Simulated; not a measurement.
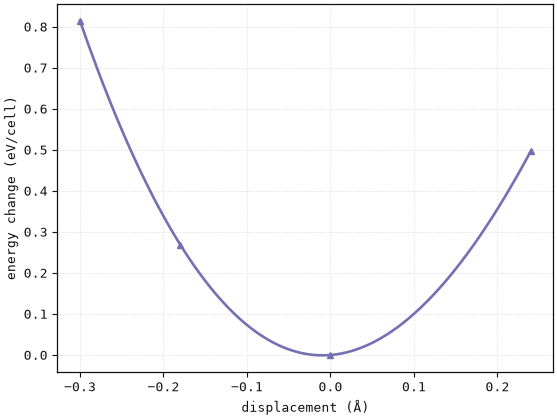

The figure shows the energy change against displacement.

Computed with an electronic-structure code: one atom of a crystal moved along a line, all else fixed, by plane-wave density functional theory with PAW datasets, free energies less that of the undisturbed cell; scalar-relativistic. Level: r2SCAN, no spin polarisation.

### For which of these solids was it computed?
A. C, Fd-3m (No. 227), 5.6 Å³/atom, direction [0.57735, 0.57735, 0.57735], moved atom 1
B. W, Fm-3m (No. 225), 16.2 Å³/atom, direction [0.70711, -0.70711, 0.0], moved atom 1
C. HfO₂, Fm-3m (No. 225), 10.8 Å³/atom, direction [-0.70711, 0.70711, 0.0], moved atom 1
D. SiO₂, P4_2/mnm (No. 136), 7.8 Å³/atom, direction [-0.70711, -0.70711, 0.0], moved atom 3

C, HfO₂: energy change from 0.0000 eV/cell to 0.8144 eV/cell. The others give: C, energy change from 0.00 eV/cell to 1.10 eV/cell; W, energy change from 0.0000 eV/cell to 0.4340 eV/cell; SiO₂, energy change from 0.0000 eV/cell to 0.7115 eV/cell.

Time and hardware: 28 of the runs behind this (r2SCAN single point; inputs of 6 to 12 atoms) needed 1.6 s to 4.6 min of wall time each (median 6.8 s), on 1 to 2 threads of various AMD EPYC and Intel Xeon processors. The hosts were shared, so the times are rough. The program was a development build.
